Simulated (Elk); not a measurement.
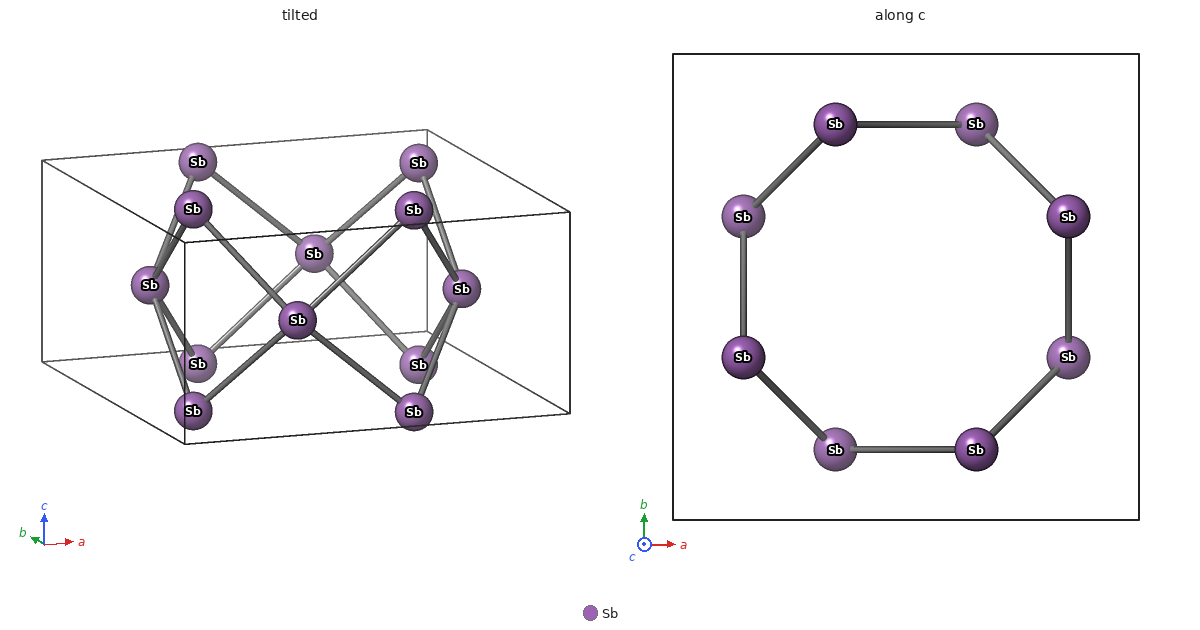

The crystal in a ball-and-stick representation, seen slightly off an axis and along the c axis. The frame is the conventional unit cell; atoms at its boundary are shown with their periodic copies.

Sticks mark Sb–Sb up to 3.39 Å (cut-off distances).

What is the cell content?

Answer. 8 (antimony), counting shared atoms by their share.

To which lattice type does it belong?

Answer. Body-centred tetragonal.

Name the space group.

Answer. I4/mcm (No. 140), with Sb on 8h.

What extended units do the bonds make?

Answer. The bonds build a three-dimensional framework.

The structure was taken from a structure listed in the Materials Project. The cell was then strained or its atoms displaced on purpose. It was run through Elk as a DFT input.

The Elk run behind this (4 atoms in its input) took 6.6 min on one thread of Arm Neoverse N1. The command was `OMP_NUM_THREADS=1 elk`. The host was shared with other jobs.
